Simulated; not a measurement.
Consider TiS₂.

The calculation's input:

```
crystal:
  lattice:
    - [3.412, 0.0, 0.0]
    - [-1.706, 2.9548786777, 0.0]
    - [0.0, 0.0, 5.695]
  atoms:
    - { symbol: Ti, position: [0.0, 0.0, 0.0] }
    - { symbol: S, position: [0.6666666667, 0.3333333333, 0.75] }
    - { symbol: S, position: [0.3333333333, 0.6666666667, 0.25] }
hamiltonian:
  xc: pbe
  pseudopotentials: { kind: paw }
kpoints:
  mp_grid: { grid: [9, 9, 5] }
scf:
  occupations: { method: gaussian, width: 0.03 }
output:
  forces: true
  stress: true
  eigenvalues: true
  write_density: true
  write_potential: true
  elf: true
  volumetric_format: npy
```

Run with:

```sh
dft run input.yaml --threads 2 --pin off --max-ram 5632MiB --backend cpu --events-out ev --progress --plain --runs-dir out
```

Below, planes, directions and counts refer to the conventional cell (a = 3.41 Å, b = 3.41 Å, c = 5.70 Å, α = 90.00°, β = 90.00°, γ = 120.00°).

Space group P-3m1.

Theory: Kohn-Sham DFT of a periodic cell, PBE, built-in PAW.

**What will maps of the valence pseudo-density and electron localisation function show?**

Ti–S (2.43 Å): the density is about 0.47 e/Å³ at the midpoint; the ELF peaks at about 0.85 in the valence shell of S, 0.8 Å from its nucleus, and is about 0.50 at the midpoint.

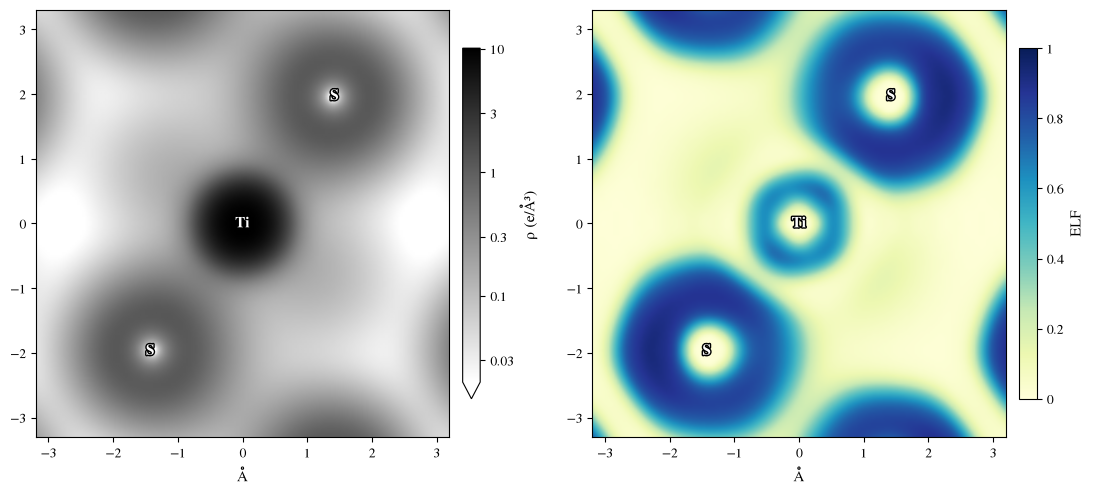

Computed valence pseudo-density and electron localisation function on the (110) plane of the conventional cell, in this order. 

The density is the valence pseudo-density of a PAW calculation; it isn't the true density close to the nuclei.

Run time: the PBE single point behind this (3 atoms in its input) took 1.2 s (wall time) on 2 threads of Intel Xeon Platinum 8488C (Sapphire Rapids), with a peak memory of 0.41 GiB. The host was shared, so the time is rough. The program was a development build.
